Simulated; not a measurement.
## Electronic structure of AlIn3Ga4P8 in real space

```cif
data_structure
_symmetry_space_group_name_H-M 'P 1'
_symmetry_Int_Tables_number 1
_cell_length_a 7.9516
_cell_length_b 7.9518
_cell_length_c 19.5493
_cell_angle_alpha 90.000
_cell_angle_beta 89.993
_cell_angle_gamma 120.001
_cell_volume 1070.49
loop_
_atom_site_label
_atom_site_type_symbol
_atom_site_fract_x
_atom_site_fract_y
_atom_site_fract_z
_atom_site_occupancy
In1 In 0.49950 0.99898 0.00043 1
In2 In 0.83284 0.66565 0.66709 1
In3 In 0.16617 0.33232 0.33376 1
Al1 Al 0.66667 0.33333 0.33319 1
Al2 Al 0.33333 0.66667 0.66652 1
Al3 Al 0.00000 0.00000 0.99985 1
In4 In 0.66771 0.83386 0.33376 1
In5 In 0.00104 0.50052 0.00043 1
In6 In 0.33438 0.16719 0.66710 1
In7 In 0.49950 0.50052 0.00043 1
In8 In 0.16617 0.83385 0.33376 1
In9 In 0.83284 0.16718 0.66709 1
Ga1 Ga 0.83317 0.66634 0.16700 1
Ga2 Ga 0.49984 0.99967 0.50033 1
Ga3 Ga 0.16650 0.33301 0.83367 1
Ga4 Ga 0.33333 0.66666 0.16656 1
Ga5 Ga 0.66666 0.33333 0.83323 1
Ga6 Ga 0.00000 0.00000 0.49990 1
Ga7 Ga 0.33367 0.16683 0.16700 1
Ga8 Ga 0.66700 0.83350 0.83366 1
Ga9 Ga 0.00033 0.50017 0.50033 1
Ga10 Ga 0.83317 0.16683 0.16700 1
Ga11 Ga 0.49984 0.50016 0.50033 1
Ga12 Ga 0.16650 0.83350 0.83367 1
P1 P 0.82596 0.65188 0.28804 1
P2 P 0.49262 0.98521 0.62137 1
P3 P 0.15929 0.31854 0.95471 1
P4 P 0.33336 0.66668 0.28580 1
P5 P 0.66669 0.33335 0.95247 1
P6 P 0.00003 0.00001 0.61913 1
P7 P 0.34814 0.17407 0.28803 1
P8 P 0.68147 0.84074 0.95470 1
P9 P 0.01481 0.50740 0.62137 1
P10 P 0.82596 0.17408 0.28804 1
P11 P 0.49262 0.50741 0.62137 1
P12 P 0.15929 0.84075 0.95471 1
P13 P 0.49997 0.99992 0.12996 1
P14 P 0.83330 0.66659 0.79663 1
P15 P 0.16663 0.33325 0.46329 1
P16 P 0.66667 0.33334 0.45824 1
P17 P 0.00001 0.00000 0.12491 1
P18 P 0.33334 0.66667 0.79158 1
P19 P 0.66675 0.83337 0.46329 1
P20 P 0.00008 0.50004 0.12996 1
P21 P 0.33341 0.16671 0.79663 1
P22 P 0.49997 0.50005 0.12996 1
P23 P 0.16663 0.83338 0.46329 1
P24 P 0.83330 0.16672 0.79663 1
```

Space group R3m; a cell that goes back to a database of computed crystals (as listed there, or changed since), not necessarily the ambient phase.

These are results of DFT r2SCAN, scalar-relativistic, plane waves, PAW, not measurements.

The density is the valence pseudo-density of a PAW calculation; it isn't the true density close to the nuclei.

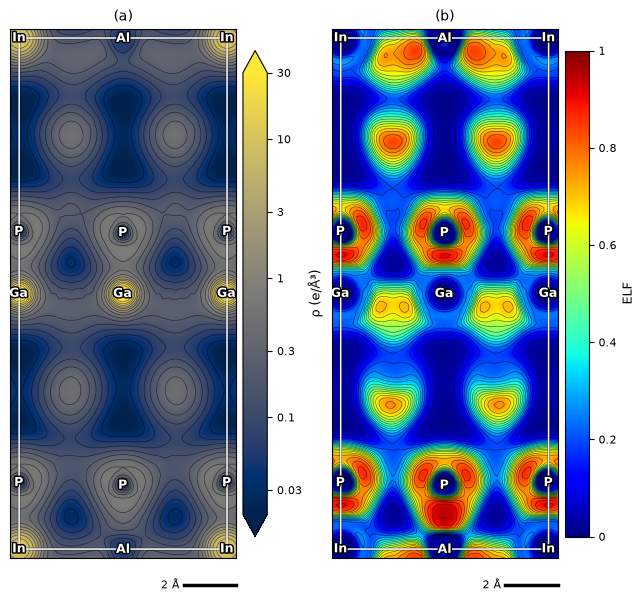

Figure 1. (a) valence charge density (pseudo); (b) electron localisation function on the (010) plane of the conventional cell.

What do the fields say about this system?

- The section cuts through In, Al, Ga and P sites.
- Ga–P (2.33 Å): the density is about 0.58 e/Å³ at the midpoint; the ELF peaks at about 0.90 in the valence shell of P, 0.9 Å from its nucleus, and is about 0.75 at the midpoint.
- Al–P (2.44 Å): ρ at the midpoint is about 0.48 e/Å³; the ELF peaks at about 0.95 between the atoms: a covalent bond.
- In–P (2.53 Å): ρ at the midpoint is about 0.47 e/Å³; the ELF peaks at about 0.90 in the valence shell of P, 0.9 Å from its nucleus, and is about 0.60 at the midpoint.
- Between the atoms the lowest density in this plane is 0.02 e/Å³.

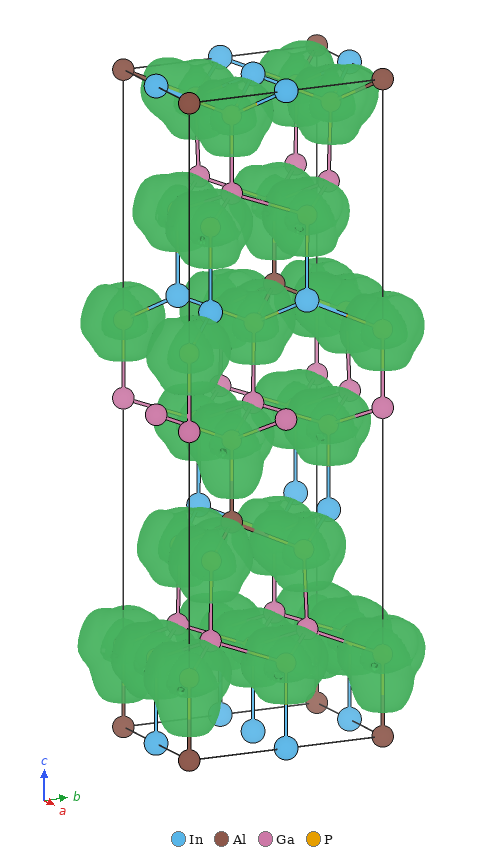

Figure 2. Isosurface of the electron localisation function at 0.7 (green), seen slightly off an axis. Only the valence region is drawn (cores and ρ < 0.01 e/Å³ removed). Sticks mark near contacts.

Describe the localisation domains.

The ELF exceeds this value in 24 regions on P in which the atom's valence shell and bonds are merged, counted in one cell of 48 atoms. Regions shared between cells count once. Along the contacts the grid gives the following. Al–P (2.36 Å): the ELF peaks at about 0.95 between the atoms: a covalent bond.

Metal or insulator at this level of theory?

It is gapped, with a Kohn–Sham gap of 1.4 eV at the computed k-points, an upper bound to the gap of this method.

The r2SCAN cell relaxation behind this (16 atoms in its input) took 11 min of wall time on 2 threads of virtual AMD Turin (Zen 5), with a peak memory of 2.3 GiB. Launch command: `dft run input.yaml --threads 2 --pin off --max-ram 5120MiB --backend cpu --events-out ev --progress --plain --runs-dir out`. The host was shared, so the time is rough. The program was a development build.
